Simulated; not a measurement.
System: BaPbO$_{3}$.

Input

```
crystal:
  lattice:
    - [4.362221, 0.0, 0.0]
    - [0.0, 4.362221, 0.0]
    - [0.0, 0.0, 4.362221]
  atoms:
    - { symbol: Pb, position: [0.0, 0.0, 0.0] }
    - { symbol: Ba, position: [0.5, 0.5, 0.5] }
    - { symbol: O, position: [0.5, 0.0, 0.0] }
    - { symbol: O, position: [0.0, 0.0, 0.5] }
    - { symbol: O, position: [0.0, 0.5, 0.0] }
hamiltonian:
  xc: lda
  pseudopotentials: { kind: paw }
kpoints:
  mp_grid: { grid: [6, 6, 6] }
scf:
  occupations: { method: fermi_dirac, width: 0.05 }
output:
  forces: true
  stress: true
  eigenvalues: true
  write_density: true
  write_potential: true
  elf: true
  volumetric_format: npy
relax:
  f_tol: 0.01
  max_steps: 40
  cell: { stress_tol: 0.05 }
```

Command:

```sh
dft run input.yaml --threads 2 --pin off --max-ram 5632MiB --backend cpu --events-out ev --progress --plain --runs-dir out
```

Below, planes, directions and counts refer to the conventional cell (a = 4.24 Å, b = 4.24 Å, c = 4.24 Å, α = 90.00°, β = 90.00°, γ = 90.00°).

The fields are those of the run's last geometry, not of the input's.

Space group Pm-3m; a structure from a database of computed crystals, not necessarily the ambient phase.

These are results of Kohn-Sham DFT of a periodic cell, LDA, built-in PAW, not measurements.

Q: Predict the valence pseudo-density and electron localisation function between the atoms.

A: Pb–O (2.12 Å): ρ is about 0.69 e/Å³ halfway; the ELF peaks at about 0.75 in the valence shell of O, 0.6 Å from its nucleus, and drops to about 0.20 between the two atoms.
Ba–O (3.00 Å): the density is about 0.14 e/Å³ at the midpoint; the ELF is about 0.10 at the midpoint (no shared electron pair shows on this line).

Q: Does the calculation give a band gap?

A: It has no gap at the Fermi level in this calculation.

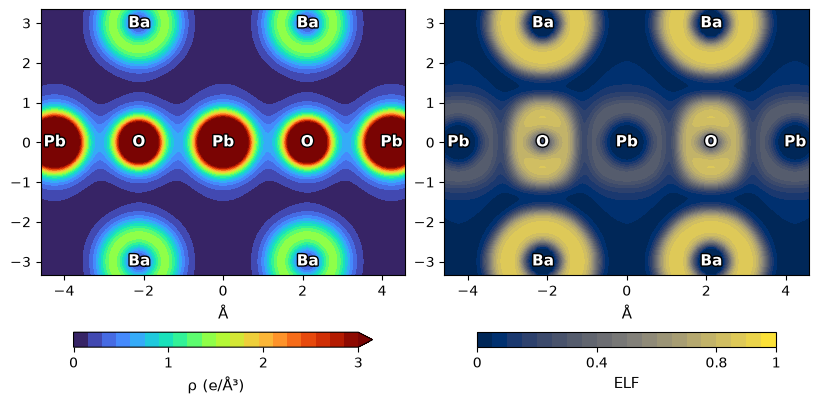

Computed valence pseudo-density and electron localisation function on the (110) plane of the conventional cell, in this order. 

Run time: the LDA cell relaxation behind this (5 atoms in its input) took 23 s (wall time) on 2 threads of Intel Xeon at 2.5 GHz (Skylake/Cascade Lake), with a peak memory of 0.42 GiB. The host was shared with other jobs. The program was a development build.
